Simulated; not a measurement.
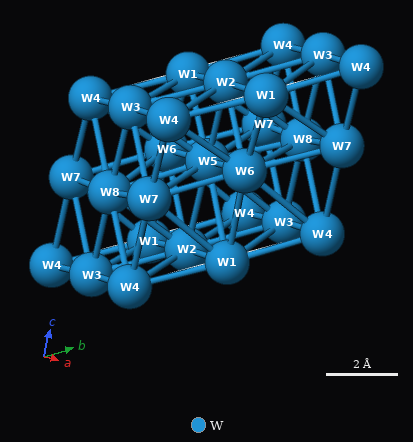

Fig. 1: The structure (ball-and-stick view of the cell of the calculation, set on other vectors, seen slightly off an axis; atoms are numbered from 1 in the order of the input). An atom can appear more than once, as a periodic image.

## W: a changed input and its effect

System: W (P1, 8 atoms in the cell).
Method of run A: DFT PBEsol, scalar-relativistic, plane waves, PAW, no spin polarisation.

The structure derives from an entry of the Crystallography Open Database. Text and figures count atoms from 1; the logs count them from 0 in places.

Input file, run A:
```yaml
crystal:
  lattice:
    - [-4.1065313431, 4.0660582778, 0.0652811078]
    - [-0.0525415852, 3.9482355848, -4.0495285871]
    - [-4.0914643443, -0.050214109, -4.1522842814]
  atoms:
    - { symbol: W, position: [0.0206450272, 0.5045969374, 0.5014972899] }
    - { symbol: W, position: [0.0081744606, -0.0059612725, 0.5024721183] }
    - { symbol: W, position: [0.0084292683, 0.4871763003, -0.0108127086] }
    - { symbol: W, position: [0.0064878939, 0.00544392, 0.0084672659] }
    - { symbol: W, position: [0.48514815, 0.5066411051, 0.4921060862] }
    - { symbol: W, position: [0.4771806472, 0.0018921929, 0.5029844602] }
    - { symbol: W, position: [0.4829376599, 0.5134414696, 0.0043915426] }
    - { symbol: W, position: [0.510996893, -0.0132306528, -0.0011060544] }
basis:
  ecutwfc: 420
kpoints:
  mp_grid: { grid: [10, 10, 10] }
hamiltonian:
  xc: pbesol
scf:
  occupations: { method: gaussian, width: 0.15 }
output:
  forces: true
  stress: true
  eigenvalues: true
  write_density: true
  write_potential: true
  elf: true
  volumetric_format: npy
```

Command:
```bash
dft run input.yaml --threads 2 --pin off --max-ram 5120MiB --backend cpu --events-out ev --progress --plain --runs-dir out
```

Hardware: 2 threads of Arm Neoverse V2, 24 GiB of memory available, shared host.

Output, shortened to warnings, some set-up lines, iterations and results (run A):
```
Basis set: ecut = 420 eV, 2657 PW (Γ), exchange–correlation on 80×80×80 points (8 copies of the dense FFT grid, shifted against one another)
Symmetry: 1 space group operations
k-points: 504 of 1000 (time reversal used)
Initial density: superposition of atomic densities (neutral atoms: chi_scale 0, normalization atom), corrected by the library's trained network
[...]
SCF iter   1: F=—  HF=-82047.737296 eV  |F-HF|=—  |Δ(HF+E_count)|=         —  Δρ=5.33e-3  dr2=2.03e-2  ethr=1.77e-3  ⟨swp⟩=4.3  Hψ=124207  notcnv=0
SCF iter   2: F=—  HF=-82047.733585 eV  |F-HF|=—  |Δ(HF+E_count)|=   3.71e-3  Δρ=3.09e-3  dr2=7.43e-3  ethr=1.82e-5  ⟨swp⟩=1.1  Hψ=39856  notcnv=0
SCF iter   3: F=—  HF=-82047.732016 eV  |F-HF|=—  |Δ(HF+E_count)|=   1.57e-3  Δρ=2.86e-4  dr2=8.29e-5  ethr=6.63e-6  ⟨swp⟩=2.0  Hψ=43506  notcnv=0
SCF iter   4: F=—  HF=-82047.731993 eV  |F-HF|=—  |Δ(HF+E_count)|=   2.29e-5  Δρ=5.78e-5  dr2=3.35e-6  ethr=7.40e-8  ⟨swp⟩=2.0  Hψ=46212  notcnv=0
SCF iter   5: F=—  HF=-82047.731992 eV  |F-HF|=—  |Δ(HF+E_count)|=   7.40e-7  Δρ=1.43e-5  dr2=2.49e-7  ethr=3.00e-9  ⟨swp⟩=2.3  Hψ=52539  notcnv=0
SCF iter   6: F=-82047.731992 eV  HF=-82047.731992 eV  |F-HF|=3.70e-9  |Δ(HF+E_count)|=   5.98e-8  Δρ=2.75e-6  dr2=9.48e-9  ethr=8.93e-11  ⟨swp⟩=13.3  Hψ=223288  notcnv=0
SCF 1 converged in 6 iterations: F = -82047.731992 eV  dr2 = 9.48e-9
SCF converged after 6 iterations
Free energy (F): -82047.731992 eV
Harris-Foulkes:  -82047.731992 eV  (|F-HF|=3.70e-9)
Internal energy: -82047.632678 eV  (E = F + TS)
E sigma→0 (E₀):  -82047.682335 eV
Entropy (-TS):   -0.099314 eV (-12.414 meV/atom)
Fermi energy:    20.369075 eV
--- Per-component energies (eV) ---
  E_band       = -841.592713
  E_kinetic    = 3583.178838
  E_local      = -5287.889962  (includes V_loc(G=0)·N_el)
  E_nonlocal   = 27.052894
  E_hartree    = 1874.722218
  E_xc         = -2112.977706
  E_vxc        = -1897.731108  (∫ρ·V_xc dr)
  E_paw        = -67487.489558  (= ΣΔE_a)
  E_vpaw       = -1015.647399  (= ΣTr[D̂ρ^β])
  E_aug_tail   = -0.000501  (compensation charges beyond the density's cutoff)
  E_ewald      = -12646.003238
  E_core_change = 1.774337  (= ΣΔE_core)
  E_smearing   = -0.099314  (= −TS)
  E_closure    = 0.000000  (closes the sum)
  Σ components = -82047.731992   (vs F -82047.731992, Δ=0.00e0)
--- Forces (eV/Å), atoms counted from 1 ---
  atom   1  W      1.93916907    -1.62266258    -0.20994867
  atom   2  W      1.00880236    -0.07782227    -1.55074037
  atom   3  W     -0.90296226    -0.44077004    -1.46239742
  atom   4  W      0.95775276    -1.06315615    -0.19970026
  atom   5  W     -2.23793971     1.10578335     0.73162695
  atom   6  W     -0.80922196     0.62577105     0.98896954
  atom   7  W      0.18775101     0.25732574     1.70250402
  atom   8  W     -0.14335035     1.21552847    -0.00031258
  max |Σ_I F_I| component: 2.43e-6 eV/Å
--- Stress (GPa, compression-positive) ---
      -12.956457      -0.028164       0.821474
       -0.028164     -15.181826       3.718073
        0.821474       3.718073      -9.764030
  P = ⅓ Tr σ = -12.6341 GPa (-126.341 kbar)
```

The input of run B differs as follows (lines with − go, lines with + come):
```diff
-    - [-4.1065313431, 4.0660582778, 0.0652811078]
-    - [-0.0525415852, 3.9482355848, -4.0495285871]
-    - [-4.0914643443, -0.050214109, -4.1522842814]
+    - [-4.0340991811, 4.0491454428, 0.0458554034]
+    - [0.017392778, 4.0206828174, -4.0544112196]
+    - [-3.944349477, 0.0438943006, -3.993124141]
-    - { symbol: W, position: [0.0206450272, 0.5045969374, 0.5014972899] }
-    - { symbol: W, position: [0.0081744606, -0.0059612725, 0.5024721183] }
-    - { symbol: W, position: [0.0084292683, 0.4871763003, -0.0108127086] }
-    - { symbol: W, position: [0.0064878939, 0.00544392, 0.0084672659] }
-    - { symbol: W, position: [0.48514815, 0.5066411051, 0.4921060862] }
-    - { symbol: W, position: [0.4771806472, 0.0018921929, 0.5029844602] }
-    - { symbol: W, position: [0.4829376599, 0.5134414696, 0.0043915426] }
-    - { symbol: W, position: [0.510996893, -0.0132306528, -0.0011060544] }
+    - { symbol: W, position: [0.0188656856, 0.5220442738, 0.4577607283] }
+    - { symbol: W, position: [-0.0285575044, 0.0237739187, 0.4981814213] }
+    - { symbol: W, position: [0.0181994984, 0.5270113113, -0.0257933245] }
+    - { symbol: W, position: [0.0174503145, -0.0160852824, 0.0158115507] }
+    - { symbol: W, position: [0.5090515878, 0.480703618, 0.507931192] }
+    - { symbol: W, position: [0.4651155339, -0.0200788031, 0.5229976287] }
+    - { symbol: W, position: [0.4960768421, 0.5148967518, -0.0020576196] }
+    - { symbol: W, position: [0.503798042, -0.0322657881, 0.0251684232] }
```

What does this change do to the results?

With the same functional and potentials, run B lies 0.26 meV per atom higher. The pressure goes from −12.63 to 0.81 GPa. The largest force goes from 2.601 to 4.062 eV/Å. The volume per atom goes from 16.96 to 16.23 Å³. The number of SCF iterations is the same. The plane waves at Γ go from 2657 to 2571.

Output, shortened to warnings, some set-up lines, iterations and results (run B):
```
Basis set: ecut = 420 eV, 2571 PW (Γ), exchange–correlation on 80×80×80 points (8 copies of the dense FFT grid, shifted against one another)
Symmetry: 1 space group operations
k-points: 504 of 1000 (time reversal used)
Initial density: superposition of atomic densities (neutral atoms: chi_scale 0, normalization atom), corrected by the library's trained network
[...]
SCF iter   1: F=—  HF=-82047.740884 eV  |F-HF|=—  |Δ(HF+E_count)|=         —  Δρ=6.54e-3  dr2=6.37e-2  ethr=1.77e-3  ⟨swp⟩=4.4  Hψ=127133  notcnv=0
SCF iter   2: F=—  HF=-82047.733128 eV  |F-HF|=—  |Δ(HF+E_count)|=   7.76e-3  Δρ=3.71e-3  dr2=1.90e-2  ethr=5.68e-5  ⟨swp⟩=1.0  Hψ=39817  notcnv=0
SCF iter   3: F=—  HF=-82047.729994 eV  |F-HF|=—  |Δ(HF+E_count)|=   3.13e-3  Δρ=4.57e-4  dr2=2.34e-4  ethr=1.70e-5  ⟨swp⟩=2.2  Hψ=41599  notcnv=0
SCF iter   4: F=—  HF=-82047.729942 eV  |F-HF|=—  |Δ(HF+E_count)|=   5.18e-5  Δρ=7.09e-5  dr2=5.04e-6  ethr=2.09e-7  ⟨swp⟩=2.0  Hψ=45162  notcnv=0
SCF iter   5: F=—  HF=-82047.729939 eV  |F-HF|=—  |Δ(HF+E_count)|=   2.45e-6  Δρ=1.74e-5  dr2=3.64e-7  ethr=4.50e-9  ⟨swp⟩=2.2  Hψ=48253  notcnv=0
SCF iter   6: F=-82047.729939 eV  HF=-82047.729939 eV  |F-HF|=4.21e-9  |Δ(HF+E_count)|=   8.43e-8  Δρ=2.80e-6  dr2=9.74e-9  ethr=8.93e-11  ⟨swp⟩=14.1  Hψ=227342  notcnv=0
SCF 1 converged in 6 iterations: F = -82047.729939 eV  dr2 = 9.74e-9
SCF converged after 6 iterations
Free energy (F): -82047.729939 eV
Harris-Foulkes:  -82047.729939 eV  (|F-HF|=4.21e-9)
Internal energy: -82047.638757 eV  (E = F + TS)
E sigma→0 (E₀):  -82047.684348 eV
Entropy (-TS):   -0.091183 eV (-11.398 meV/atom)
Fermi energy:    21.453101 eV
--- Per-component energies (eV) ---
  E_band       = -722.398765
  E_kinetic    = 3602.694889
  E_local      = -5076.879488  (includes V_loc(G=0)·N_el)
  E_nonlocal   = 30.029067
  E_hartree    = 1823.036523
  E_xc         = -2119.704563
  E_vxc        = -1906.510126  (∫ρ·V_xc dr)
  E_paw        = -67489.499090  (= ΣΔE_a)
  E_vpaw       = -1017.806308  (= ΣTr[D̂ρ^β])
  E_aug_tail   = -0.000497  (compensation charges beyond the density's cutoff)
  E_ewald      = -12819.089935
  E_core_change = 1.774337  (= ΣΔE_core)
  E_smearing   = -0.091183  (= −TS)
  E_closure    = 0.000000  (closes the sum)
  Σ components = -82047.729939   (vs F -82047.729939, Δ=0.00e0)
--- Forces (eV/Å), atoms counted from 1 ---
  atom   1  W     -1.14239120    -1.81021352    -1.10781603
  atom   2  W     -0.30699409     0.06952354     0.31518704
  atom   3  W      0.71576435    -1.12516473     1.64174373
  atom   4  W      2.98010937     0.90206902    -2.60912365
  atom   5  W     -0.06620058    -0.66855173    -0.22927696
  atom   6  W      0.25614808     1.24492390     0.26826725
  atom   7  W     -2.59375537     0.10475203     2.91416206
  atom   8  W      0.15732074     1.28265777    -1.19314386
  max |Σ_I F_I| component: 3.72e-6 eV/Å
--- Stress (GPa, compression-positive) ---
        0.787045      -2.209491      -1.110291
       -2.209491      -3.275607      -0.953229
       -1.110291      -0.953229       4.917000
  P = ⅓ Tr σ = 0.8095 GPa (8.095 kbar)
```

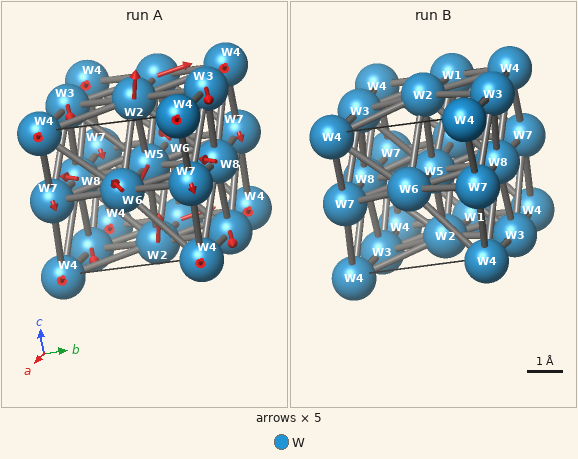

Fig. 2: The two input geometries at one scale (ball-and-stick view of the cell of the calculation, set on other vectors, seen slightly off an axis). The red arrows on the first give the shifts of the atoms relative to the cell, with their mean removed, magnified 5 times. W3 moves most relative to the cell: 0.22 Å. (The mean shift of all atoms is removed.) The drawn cell changes as follows: a 5.656 → 5.710 Å (+1.0 %), b 5.684 → 5.614 Å (−1.2 %), c 5.778 → 5.764 Å (−0.2 %), α 61.9° → 60.0°, β 60.7° → 59.8°, γ 61.9° → 59.4°; the volume changes by −4.3 %. Among the contacts that change: W1–W3 3.073 → 2.702 Å, W2–W5 2.994 → 2.651 Å, W3–W4 2.674 → 2.991 Å, W1–W4 2.825 → 2.541 Å.

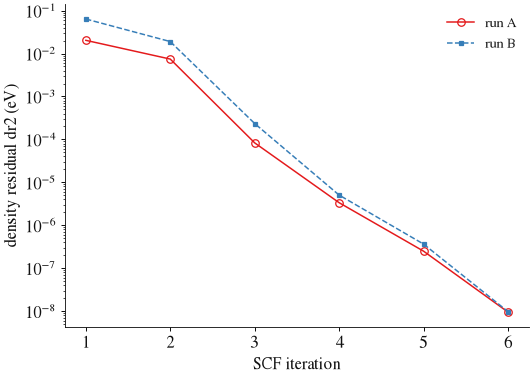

Fig. 3: Convergence of the two runs: density residual dr2 against the SCF iteration. Run A takes 6 iterations in all, and run B takes 6.

The two runs side by side:

```tsv
quantity	run A	run B
outcome	converged	converged
free energy per atom (eV)	−10255.9665	−10255.9662
energy per atom, smearing taken to zero (eV)	−10255.9603	−10255.9605
gap on the mesh (eV)	0.00	0.00
pressure (GPa)	−12.63	0.81
volume per atom (Å³)	16.96	16.23
largest force (eV/Å)	2.601	4.062
SCF iterations	6	6
irreducible k-points	504	504
plane waves at Γ	2657	2571
wall time (shared host)	4.1 min	4.6 min
```

For both runs: Spin–orbit coupling is left out, which matters for W. For run A: The cell is under a tension of 12.6 GPa at this level, so it is not at its volume of zero pressure.
